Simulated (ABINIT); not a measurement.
# Optical-spectrum calculation of BaTiO3 (part 2 of 2)

Continued. System: BaTiO3 (P4mm, 5 atoms in the cell). Method: Kohn-Sham DFT of a periodic cell, PBE, PseudoDojo NC SR PBE v0.4.1 standard, no spin polarisation (ABINIT 10.8.3); cutoff 952.4 eV, 8×8×8 k-mesh, fixed occupations. The structure derives from an entry of the Crystallography Open Database.

Geometry of the input (Å; fractional positions):
```
3.9998  0.0000  0.0000
0.0000  3.9998  0.0000
0.0000  0.0000  4.0180
Ba 0.0000  0.0000  0.0000
Ti 0.5000  0.5000  0.4900
O  0.0000  0.5000  0.5170
O  0.5000  0.0000  0.5170
O  0.5000  0.5000  0.0190
```

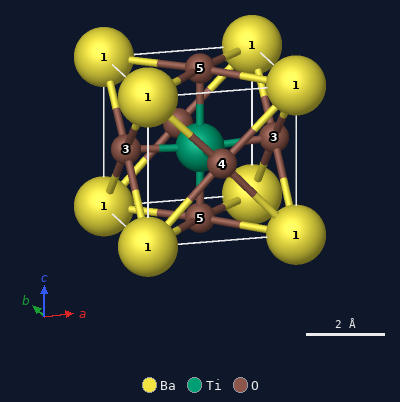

Figure 1. The input geometry (ball-and-stick view of the cell of the calculation, seen slightly off an axis; atoms are numbered from 1 in the order of the input). An atom can appear more than once, as a periodic image.

## The program's output, continued
```
     iter   Etot(hartree)      deltaE(h)  residm     vres2
 ETOT  1  -136.76899920572    -1.368E+02 2.396E-01 1.457E+03
 ETOT  2  -133.28398346907     3.485E+00 4.780E-02 1.558E+04
 ETOT  3  -137.30739693395    -4.023E+00 6.197E-02 2.465E+02
 ETOT  4  -137.33188064698    -2.448E-02 1.544E-02 1.982E+02
 ETOT  5  -137.37620766376    -4.433E-02 1.516E-03 4.102E+01
 ETOT  6  -137.38063127847    -4.424E-03 5.896E-04 1.479E+01
 ETOT  7  -137.38335363780    -2.722E-03 1.069E-04 4.161E+00
 ETOT  8  -137.38414470403    -7.911E-04 6.254E-05 4.302E-01
 ETOT  9  -137.38426303508    -1.183E-04 2.006E-05 1.176E-01
 ETOT 10  -137.38428767012    -2.464E-05 6.718E-06 1.126E-02
 ETOT 11  -137.38428995607    -2.286E-06 2.078E-06 5.325E-03
 ETOT 12  -137.38429110477    -1.149E-06 7.875E-07 1.010E-03
 ETOT 13  -137.38429136796    -2.632E-07 2.671E-07 2.373E-04
 ETOT 14  -137.38429145271    -8.475E-08 9.805E-08 3.610E-05
 ETOT 15  -137.38429147271    -2.000E-08 4.248E-08 4.535E-06
 ETOT 16  -137.38429147756    -4.849E-09 1.354E-08 3.393E-06
 ETOT 17  -137.38429147830    -7.394E-10 6.448E-09 8.410E-06
 ETOT 18  -137.38429147979    -1.495E-09 1.948E-09 1.674E-06
 ETOT 19  -137.38429148036    -5.726E-10 9.292E-10 3.067E-07
 ETOT 20  -137.38429148044    -7.654E-11 3.202E-10 1.894E-07
 ETOT 21  -137.38429148050    -5.764E-11 1.437E-10 7.112E-08
 ETOT 22  -137.38429148052    -2.456E-11 5.407E-11 5.442E-08
 ETOT 23  -137.38429148053    -9.692E-12 2.380E-11 1.871E-08
 ETOT 24  -137.38429148053    -2.302E-12 8.283E-12 4.554E-09
 ETOT 25  -137.38429148054    -3.951E-12 3.677E-12 2.048E-09
 ETOT 26  -137.38429148054     2.700E-12 1.366E-12 1.322E-10
 ETOT 27  -137.38429148054    -1.847E-12 6.301E-13 2.894E-11
 ETOT 28  -137.38429148053     3.723E-12 2.225E-13 3.564E-11
 ETOT 29  -137.38429148053     8.527E-14 1.017E-13 1.341E-11
 ETOT 30  -137.38429148054    -8.015E-12 3.722E-14 9.312E-13

 At SCF step   30       vres2   =  9.31E-13 < tolvrs=  1.00E-12 =>converged.

 Cartesian components of stress tensor (hartree/bohr^3)
  sigma(1 1)= -3.21914066E-05  sigma(3 2)=  0.00000000E+00
  sigma(2 2)= -3.21914066E-05  sigma(3 1)=  0.00000000E+00
  sigma(3 3)= -6.16489292E-05  sigma(2 1)=  0.00000000E+00

--- !ResultsGS
iteration_state: {dtset: 1, }
comment   : Summary of ground state results
lattice_vectors:
- [  7.5585266,   0.0000000,   0.0000000, ]
- [  0.0000000,   7.5585266,   0.0000000, ]
- [  0.0000000,   0.0000000,   7.5929196, ]
lattice_lengths: [   7.55853,    7.55853,    7.59292, ]
lattice_angles: [ 90.000,  90.000,  90.000, ] # degrees, (23, 13, 12)
lattice_volume:   4.3379355E+02
convergence: {deltae: -8.015E-12, res2:  9.312E-13, residm:  3.722E-14, diffor: null, }
etotal    :  -1.37384291E+02
entropy   :   0.00000000E+00
fermie    :   2.40936233E-01
cartesian_stress_tensor: # hartree/bohr^3
- [ -3.21914066E-05,   0.00000000E+00,   0.00000000E+00, ]
- [  0.00000000E+00,  -3.21914066E-05,   0.00000000E+00, ]
- [  0.00000000E+00,   0.00000000E+00,  -6.16489292E-05, ]
pressure_GPa:   1.2360E+00
xred      :
- [  0.0000E+00,   0.0000E+00,   0.0000E+00, Ba]
- [  5.0000E-01,   5.0000E-01,   4.9000E-01, Ti]
- [  0.0000E+00,   5.0000E-01,   5.1700E-01,  O]
- [  5.0000E-01,   0.0000E+00,   5.1700E-01,  O]
- [  5.0000E-01,   5.0000E-01,   1.9000E-02,  O]
cartesian_forces: # hartree/bohr
- [ -0.00000000E+00,  -0.00000000E+00,   1.05051950E-03, ]
- [ -0.00000000E+00,  -0.00000000E+00,  -2.86336238E-03, ]
- [ -0.00000000E+00,  -0.00000000E+00,  -2.23573410E-03, ]
- [ -0.00000000E+00,  -0.00000000E+00,  -2.23573410E-03, ]
- [ -0.00000000E+00,  -0.00000000E+00,   6.28431108E-03, ]
force_length_stats: {min:   1.05051950E-03, max:   6.28431108E-03, mean:   2.93393223E-03, }
...

 Integrated electronic density in atomic spheres:
 ------------------------------------------------
 Atom  Sphere_radius  Integrated_density
    1        2.00000          5.28209686
    2        2.00000          9.39754074
    3        2.00000          6.20918999
    4        2.00000          6.20918999
    5        2.00000          6.22710069
================================================================================

 ----iterations are completed or convergence reached----

 Mean square residual over all n,k,spin=   12.237E-17; max=  37.221E-15
 reduced coordinates (array xred) for    5 atoms
       0.000000000000      0.000000000000      0.000000000000
       0.500000000000      0.500000000000      0.490000000000
       0.000000000000      0.500000000000      0.517000000000
       0.500000000000      0.000000000000      0.517000000000
       0.500000000000      0.500000000000      0.019000000000
 rms dE/dt=  1.5032E-02; max dE/dt=  2.1803E-02; dE/dt below (all hartree)
    1       0.000000000000      0.000000000000     -0.007914314063
    2       0.000000000000      0.000000000000      0.021803476227
    3       0.000000000000      0.000000000000      0.017037945176
    4       0.000000000000      0.000000000000      0.017037945176
    5       0.000000000000      0.000000000000     -0.047654072612

 cartesian coordinates (angstrom) at end:
    1      0.00000000000000     0.00000000000000     0.00000000000000
    2      1.99989999864902     1.99989999864902     1.96881999865231
    3      0.00000000000000     1.99989999864902     2.07730599857805
    4      1.99989999864902     0.00000000000000     2.07730599857805
    5      1.99989999864902     1.99989999864902     0.07634199994774

 cartesian forces (hartree/bohr) at end:
    1     -0.00000000000000    -0.00000000000000     0.00105051949671
    2     -0.00000000000000    -0.00000000000000    -0.00286336237989
    3     -0.00000000000000    -0.00000000000000    -0.00223573409959
    4     -0.00000000000000    -0.00000000000000    -0.00223573409959
    5     -0.00000000000000    -0.00000000000000     0.00628431108235
 frms,max,avg= 1.9797645E-03 6.2843111E-03   0.000E+00  0.000E+00 -8.191E-06 h/b

 cartesian forces (eV/Angstrom) at end:
    1     -0.00000000000000    -0.00000000000000     0.05401988448185
    2     -0.00000000000000    -0.00000000000000    -0.14724001360756
    3     -0.00000000000000    -0.00000000000000    -0.11496606980616
    4     -0.00000000000000    -0.00000000000000    -0.11496606980616
    5     -0.00000000000000    -0.00000000000000     0.32315226873802
 frms,max,avg= 1.0180359E-01 3.2315227E-01   0.000E+00  0.000E+00 -4.212E-04 e/A
 length scales=  7.558526553300  7.558526553300  7.592919568700 bohr
              =  3.999799997298  3.999799997298  4.017999997250 angstroms
 Fermi (or HOMO) energy (hartree) =   0.24094   Average Vxc (hartree)=  -0.42017
 Eigenvalues (hartree) for nkpt=  40  k points:
 kpt#   1, nband= 20, wtk=  0.01563, kpt=  0.0625  0.0625  0.0625 (reduced coord)
  -1.83436   -0.96208   -0.96098   -0.96098   -0.66746   -0.37549   -0.35157   -0.34944
  -0.12264   -0.12255   -0.12011    0.15253    0.15639    0.15675    0.19181    0.19239
   0.20210    0.22187    0.23113    0.23174
 prteigrs : prtvol=0 or 1, do not print more k-points.

--- !EnergyTerms
iteration_state     : {dtset: 1, }
comment             : Components of total free energy in Hartree
kinetic             :  6.27065212889924E+01
hartree             :  2.98522591975829E+01
xc                  : -2.80516601073882E+01
Ewald energy        : -1.03499980227469E+02
psp_core            :  5.53436663542274E+00
local_psp           : -1.00639263604114E+02
non_local_psp       : -3.28653466356727E+00
total_energy        : -1.37384291480541E+02
total_energy_eV     : -3.73841701960744E+03
band_energy         : -1.06415738147773E+01
...

 Cartesian components of stress tensor (hartree/bohr^3)
  sigma(1 1)= -3.21914066E-05  sigma(3 2)=  0.00000000E+00
  sigma(2 2)= -3.21914066E-05  sigma(3 1)=  0.00000000E+00
  sigma(3 3)= -6.16489292E-05  sigma(2 1)=  0.00000000E+00

-Cartesian components of stress tensor (GPa)         [Pressure=  1.2360E+00 GPa]
- sigma(1 1)= -9.47103880E-01  sigma(3 2)=  0.00000000E+00
- sigma(2 2)= -9.47103880E-01  sigma(3 1)=  0.00000000E+00
- sigma(3 3)= -1.81377412E+00  sigma(2 1)=  0.00000000E+00

================================================================================
== DATASET  2 ==================================================================

--- !DatasetInfo
iteration_state: {dtset: 2, }
dimensions: {natom: 5, nkpt: 40, mband: 30, nsppol: 1, nspinor: 1, nspden: 1, mpw: 4316, }
cutoff_energies: {ecut:  35.0, pawecutdg:  -1.0, }
electrons: {nelect:   4.00000000E+01, charge:   0.00000000E+00, occopt:   1.00000000E+00, tsmear:   1.00000000E-02, }
meta: {optdriver: 0, ionmov: 0, optcell: 0, iscf: -2, paral_kgb: 0, }
...

 mkfilename : getden/=0, take file _DEN from output of DATASET   1.

 Exchange-correlation functional for the present dataset will be:
  GGA: Perdew-Burke-Ernzerhof functional - ixc=11
  J.P.Perdew, K.Burke, M.Ernzerhof, PRL 77, 3865 (1996)

 Real(R)+Recip(G) space primitive vectors, cartesian coordinates (Bohr,Bohr^-1):
 R(1)=  7.5585266  0.0000000  0.0000000  G(1)=  0.1323009  0.0000000  0.0000000
 R(2)=  0.0000000  7.5585266  0.0000000  G(2)=  0.0000000  0.1323009  0.0000000
 R(3)=  0.0000000  0.0000000  7.5929196  G(3)=  0.0000000  0.0000000  0.1317016
 Unit cell volume ucvol=  4.3379355E+02 bohr^3
 Angles (23,13,12)=  9.00000000E+01  9.00000000E+01  9.00000000E+01 degrees

 getcut: wavevector=  0.0000  0.0000  0.0000  ngfft=  45  45  45
         ecut(hartree)=     35.000   => boxcut(ratio)=   2.17593
--------------------------------------------------------------------------------

================================================================================
 Non-SCF case, kpt    1 (  0.06250  0.06250  0.06250), residuals and eigenvalues=
  5.24E-13  1.61E-13  2.78E-13  6.18E-13  2.47E-13  2.96E-13  3.24E-13  7.66E-13
  9.03E-13  8.58E-13  1.99E-13  9.05E-13  5.61E-13  3.60E-13  5.24E-13  3.09E-13
  4.83E-13  3.97E-13  3.92E-13  5.51E-13  6.34E-13  5.85E-13  8.42E-13  2.65E-13
  5.26E-13  4.58E-13  4.61E-13  2.08E-10  6.07E-07  1.01E-07
 -1.8344E+00 -9.6208E-01 -9.6098E-01 -9.6098E-01 -6.6746E-01 -3.7549E-01
 -3.5157E-01 -3.4944E-01 -1.2264E-01 -1.2255E-01 -1.2011E-01  1.5253E-01
  1.5639E-01  1.5675E-01  1.9181E-01  1.9239E-01  2.0210E-01  2.2187E-01
  2.3113E-01  2.3174E-01  3.1678E-01  3.2271E-01  3.2331E-01  3.9923E-01
  4.0211E-01  4.3762E-01  4.3987E-01  5.2304E-01  5.6109E-01  5.6174E-01
 prteigrs : prtvol=0 or 1, do not print more k-points.

--- !ResultsGS
iteration_state: {dtset: 2, }
comment   : Summary of ground state results
lattice_vectors:
- [  7.5585266,   0.0000000,   0.0000000, ]
- [  0.0000000,   7.5585266,   0.0000000, ]
- [  0.0000000,   0.0000000,   7.5929196, ]
lattice_lengths: [   7.55853,    7.55853,    7.59292, ]
lattice_angles: [ 90.000,  90.000,  90.000, ] # degrees, (23, 13, 12)
lattice_volume:   4.3379355E+02
convergence: {deltae:  0.000E+00, res2:  0.000E+00, residm:  9.992E-13, diffor:  0.000E+00, }
etotal    :  -1.37384291E+02
entropy   :   0.00000000E+00
fermie    :   2.40936233E-01
cartesian_stress_tensor: null
pressure_GPa: null
xred      :
- [  0.0000E+00,   0.0000E+00,   0.0000E+00, Ba]
- [  5.0000E-01,   5.0000E-01,   4.9000E-01, Ti]
- [  0.0000E+00,   5.0000E-01,   5.1700E-01,  O]
- [  5.0000E-01,   0.0000E+00,   5.1700E-01,  O]
- [  5.0000E-01,   5.0000E-01,   1.9000E-02,  O]
cartesian_forces: null
force_length_stats: {min: null, max: null, mean: null, }
...

 Integrated electronic density in atomic spheres:
 ------------------------------------------------
 Atom  Sphere_radius  Integrated_density
    1        2.00000          5.28209686
    2        2.00000          9.39754074
    3        2.00000          6.20918999
    4        2.00000          6.20918999
    5        2.00000          6.22710069
================================================================================

 ----iterations are completed or convergence reached----

 Mean square residual over all n,k,spin=   51.878E-14; max=  99.917E-14
 reduced coordinates (array xred) for    5 atoms
       0.000000000000      0.000000000000      0.000000000000
       0.500000000000      0.500000000000      0.490000000000
       0.000000000000      0.500000000000      0.517000000000
       0.500000000000      0.000000000000      0.517000000000
       0.500000000000      0.500000000000      0.019000000000

 cartesian coordinates (angstrom) at end:
    1      0.00000000000000     0.00000000000000     0.00000000000000
    2      1.99989999864902     1.99989999864902     1.96881999865231
    3      0.00000000000000     1.99989999864902     2.07730599857805
    4      1.99989999864902     0.00000000000000     2.07730599857805
    5      1.99989999864902     1.99989999864902     0.07634199994774
 length scales=  7.558526553300  7.558526553300  7.592919568700 bohr
              =  3.999799997298  3.999799997298  4.017999997250 angstroms
 Eigenvalues (hartree) for nkpt=  40  k points:
 kpt#   1, nband= 30, wtk=  0.01563, kpt=  0.0625  0.0625  0.0625 (reduced coord)
  -1.83436   -0.96208   -0.96098   -0.96098   -0.66746   -0.37549   -0.35157   -0.34944
  -0.12264   -0.12255   -0.12011    0.15253    0.15639    0.15675    0.19181    0.19239
   0.20210    0.22187    0.23113    0.23174    0.31678    0.32271    0.32331    0.39923
   0.40211    0.43762    0.43987    0.52304    0.56109    0.56174
 prteigrs : prtvol=0 or 1, do not print more k-points.

================================================================================
== DATASET  3 ==================================================================

--- !DatasetInfo
iteration_state: {dtset: 3, }
dimensions: {natom: 5, nkpt: 40, mband: 26, nsppol: 1, nspinor: 1, nspden: 1, mpw: 4316, }
cutoff_energies: {ecut:  35.0, pawecutdg:  -1.0, }
electrons: {nelect:   4.00000000E+01, charge:   0.00000000E+00, occopt:   1.00000000E+00, tsmear:   1.00000000E-02, }
meta: {optdriver: 8, wfk_task: 7, }
...

 mkfilename : getwfk/=0, take file _WFK from output of DATASET   2.

 Exchange-correlation functional for the present dataset will be:
  GGA: Perdew-Burke-Ernzerhof functional - ixc=11
  J.P.Perdew, K.Burke, M.Ernzerhof, PRL 77, 3865 (1996)

--------------------------------------------------------------------------------

 Computation of velocity matrix elements (DDK)

 Parameters extracted from the Abinit header:
    ecut:     35.0
    nkpt:    512
    mband:   30
    nsppol:  1
    nspinor: 1
    useylm:  0
    inclvkb: 2
    bmin: 1, bmax: 30
    Computing diagonal and off-diagonal matrix elements
    Between band index bmin: 1, bmax: 30

== END DATASET(S) ==============================================================
================================================================================

 -outvars: echo values of variables after computation  --------
            acell      7.5585265533E+00  7.5585265533E+00  7.5929195687E+00 Bohr
           etotal1    -1.3738429148E+02
           etotal3     0.0000000000E+00
            fcart1    -0.0000000000E+00 -0.0000000000E+00  1.0505194967E-03
                      -0.0000000000E+00 -0.0000000000E+00 -2.8633623799E-03
                      -0.0000000000E+00 -0.0000000000E+00 -2.2357340996E-03
                      -0.0000000000E+00 -0.0000000000E+00 -2.2357340996E-03
                      -0.0000000000E+00 -0.0000000000E+00  6.2843110824E-03
            fcart3     0.0000000000E+00  0.0000000000E+00  0.0000000000E+00
                       0.0000000000E+00  0.0000000000E+00  0.0000000000E+00
                       0.0000000000E+00  0.0000000000E+00  0.0000000000E+00
                       0.0000000000E+00  0.0000000000E+00  0.0000000000E+00
                       0.0000000000E+00  0.0000000000E+00  0.0000000000E+00
           strten1    -3.2191406573E-05 -3.2191406573E-05 -6.1648929212E-05
                       0.0000000000E+00  0.0000000000E+00  0.0000000000E+00
           strten3     0.0000000000E+00  0.0000000000E+00  0.0000000000E+00
                       0.0000000000E+00  0.0000000000E+00  0.0000000000E+00
           xangst      0.0000000000E+00  0.0000000000E+00  0.0000000000E+00
                       1.9998999986E+00  1.9998999986E+00  1.9688199987E+00
                       0.0000000000E+00  1.9998999986E+00  2.0773059986E+00
                       1.9998999986E+00  0.0000000000E+00  2.0773059986E+00
                       1.9998999986E+00  1.9998999986E+00  7.6341999948E-02
             xred      0.0000000000E+00  0.0000000000E+00  0.0000000000E+00
                       5.0000000000E-01  5.0000000000E-01  4.9000000000E-01
                       0.0000000000E+00  5.0000000000E-01  5.1700000000E-01
                       5.0000000000E-01  0.0000000000E+00  5.1700000000E-01
                       5.0000000000E-01  5.0000000000E-01  1.9000000000E-02
 Calculation completed.
```

## Summary

- outcome: converged
- space group (tolerance 0.01 Å): P4mm (99)
- electrons treated: 40
- free energy: −3738.4170 eV
- Fermi energy: 6.556 eV
- pressure: 1.24 GPa
- largest force (length of the vector): 0.323 eV/Å
- hardware: 1 thread of Intel Xeon @ 2.90GHz (Ice Lake), 192 GiB of memory available, shared host

## Notes

Points of doubt noted for this run: cutoff too low for stress; dojo041 ba apart from other sets; second order with scissor.
